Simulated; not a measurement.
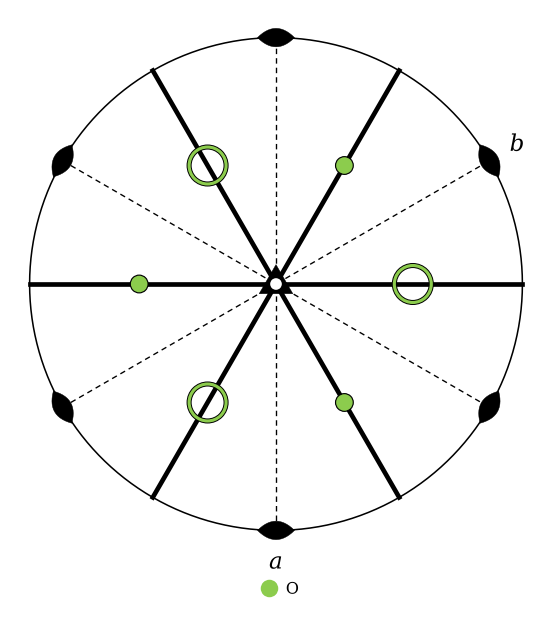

For LiAlO2, a calculation's input that goes back to an entry of the Crystallography Open Database (an earlier step may have relaxed or displaced it): directions from one aluminium atom at (1/3, 2/3, 1/6) to its bonded neighbours, in stereographic projection down c (filled: above the plane of the page or in it, open: below). The drawing is computed from the coordinates (standard cell, symmetry found to 0.002 Å).

Neighbours are counted up to 2.28 Å for O; other elements are left out. The symmetry elements of the site are drawn in: heavy lines are mirror planes (a heavy rim: a mirror in the plane of the page); lens, triangle, square and hexagon are 2-, 3-, 4- and 6-fold axes, a lens in an open square is −4, a triangle in an open hexagon −6; thin dashed diameters join the ends of axes that lie in the page; a small open circle marks inversion.

```yaml
crystal:
  lattice:
    - [2.80030, 0.00000, 0.00000]
    - [-1.40015, 2.42513, 0.00000]
    - [0.00000, 0.00000, 14.21601]
  atoms:
    - { symbol: Li, position: [0.00000, 0.00000, 0.00000] }
    - { symbol: Al, position: [0.33333, 0.66667, 0.16667] }
    - { symbol: O, position: [0.00000, 0.00000, 0.23750] }
    - { symbol: O, position: [0.66667, 0.33333, 0.09583] }
    - { symbol: Li, position: [0.66667, 0.33333, 0.33333] }
    - { symbol: Al, position: [0.00000, 0.00000, 0.50000] }
    - { symbol: O, position: [0.66667, 0.33333, 0.57083] }
    - { symbol: O, position: [0.33333, 0.66667, 0.42917] }
    - { symbol: Li, position: [0.33333, 0.66667, 0.66667] }
    - { symbol: Al, position: [0.66667, 0.33333, 0.83333] }
    - { symbol: O, position: [0.33333, 0.66667, 0.90417] }
    - { symbol: O, position: [0.00000, 0.00000, 0.76250] }
```

Question: How many neighbours are there, and at what angles?

Answer: 6: 6 O at 1.90 Å. Angles between bonds: 85° (6×), 95° (6×), 180° (3×).

Question: What is the site's symmetry in the crystal?

Answer: Point group -3m (D3d), order 12: one threefold axis, three twofold axes, three mirror planes, an inversion centre. In R-3m (No. 166, hexagonal axes) this is Wyckoff position 3b.

Cost: the calculation behind this (4 atoms in its input) took 49 s on one thread (processor not recorded). The program was a development build.
